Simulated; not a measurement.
**Ti9AsO20 (cell charge +1, with a compensating background) (cell with a defect): density, localisation and related maps**

```
As Ti O
1.0
    -1.89960   -5.69880    4.84887
    -5.69880    1.89960   -4.84887
     5.69880   -1.89960   -4.84887
As Ti O
1 9 20
Direct
  0.40000 0.80000 0.60000
  0.99680 0.00206 0.00101
  0.20106 0.39899 0.79579
  0.80320 0.60421 0.20527
  0.59894 0.19473 0.39794
  0.50117 0.25405 0.75050
  0.09645 0.44712 0.14595
  0.29883 0.84932 0.95288
  0.90000 0.05000 0.35000
  0.70355 0.64950 0.55068
  0.49752 0.03108 0.54007
  0.10420 0.24893 0.94718
  0.30248 0.64255 0.73356
  0.90000 0.84473 0.14473
  0.69580 0.44298 0.34473
  0.40000 0.60837 0.40837
  0.99155 0.79461 0.79137
  0.20040 0.19053 0.59462
  0.80845 0.39982 0.00306
  0.59960 0.99422 0.19013
  0.50175 0.45282 0.95702
  0.10899 0.66644 0.36892
  0.29825 0.05527 0.15107
  0.90000 0.25527 0.55527
  0.69101 0.85993 0.75745
  0.40000 0.99163 0.79163
  0.00409 0.20987 0.20947
  0.20324 0.60863 0.00018
  0.79591 0.80538 0.40578
  0.59676 0.39694 0.60539
```

Computed without spin polarisation.

Theory: DFT PBE, scalar-relativistic, plane waves, PAW.

Core electrons are frozen (PAW), and the valence fields are smoothed inside the atomic spheres.

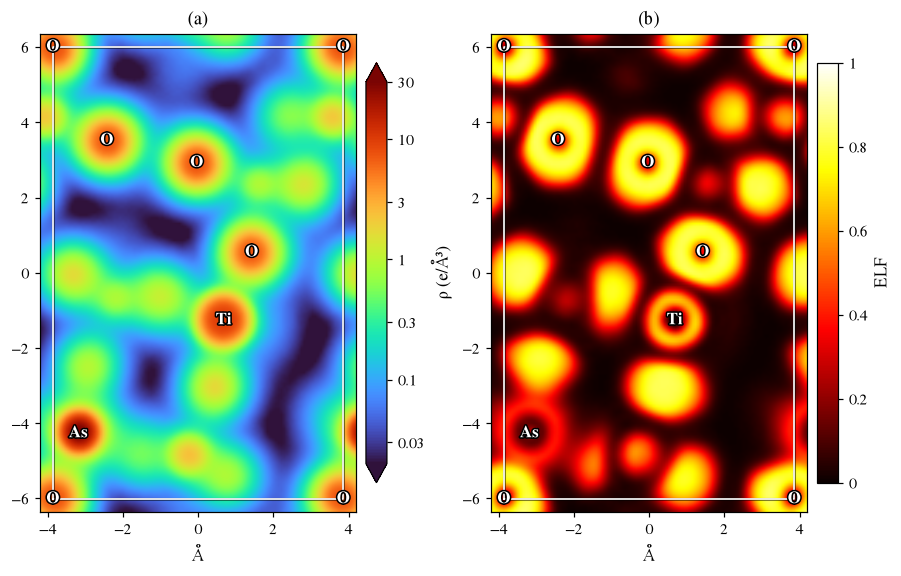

Figure 1. (a) valence electron density; (b) electron localisation function on the (011) plane of the calculation cell.

Question: Read the bonding off the picture.

Answer: The plane passes through As, Ti and O nuclei. Atoms just off the plane (Ti, 0.7 Å away and O, 0.6 Å away) can leave unmarked features too. As–O (1.88 Å): ρ is about 0.91 e/Å³ halfway; the ELF peaks at about 0.80 in the valence shell of O, 0.6 Å from its nucleus, and is about 0.60 at the midpoint. Ti–O (1.95 Å): the density is about 0.7 e/Å³ at the midpoint; the ELF peaks at about 0.85 in the valence shell of O, 0.6 Å from its nucleus, and is about 0.20 at the midpoint: no shared electron pair shows on this line. Between the atoms the lowest density in this plane is 0.02 e/Å³. The features right at Ti lie inside the PAW spheres, where the map follows smoothed inner orbitals and isn't to be read closely.

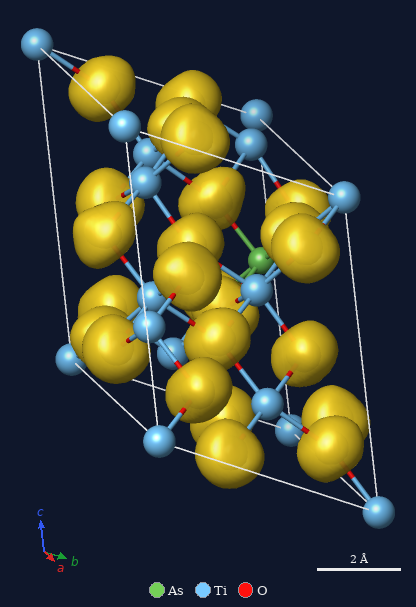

Figure 2. Isosurface of the ELF at 0.75 (yellow), seen slightly off an axis. Only the valence region is drawn (cores and ρ < 0.01 e/Å³ removed). Sticks mark near contacts.

Question: What do the ELF domains correspond to?

Answer: The ELF exceeds this value in 20 regions wrapped around O (the valence shell of each), counted in one cell of 30 atoms. Regions shared between cells count once. Along the contacts the grid gives the following. As–O (1.86 Å): the ELF peaks at about 0.80 between the atoms. Ti–O (1.88 Å): the ELF peaks at about 0.80 in the valence shell of O, 0.6 Å from its nucleus, and is about 0.25 at the midpoint; no localised pair shows between them.

Question: Metal or insulator at this level of theory?

Answer: It is gapped, with a Kohn–Sham gap of 2.4 eV on the k-point mesh (the band edges may lie off the mesh, which would make the gap smaller).

The PBE relaxation behind this (30 atoms in its input) took 45 s on 8 threads of Arm Neoverse V1, with a peak memory of 1.1 GiB. Launch command: `dft run input.yaml --threads 8 --pin off --max-ram 16384MiB --backend cpu --events-out ev --progress --plain --runs-dir out`. The host was shared, so the time is rough. The program was a development build.
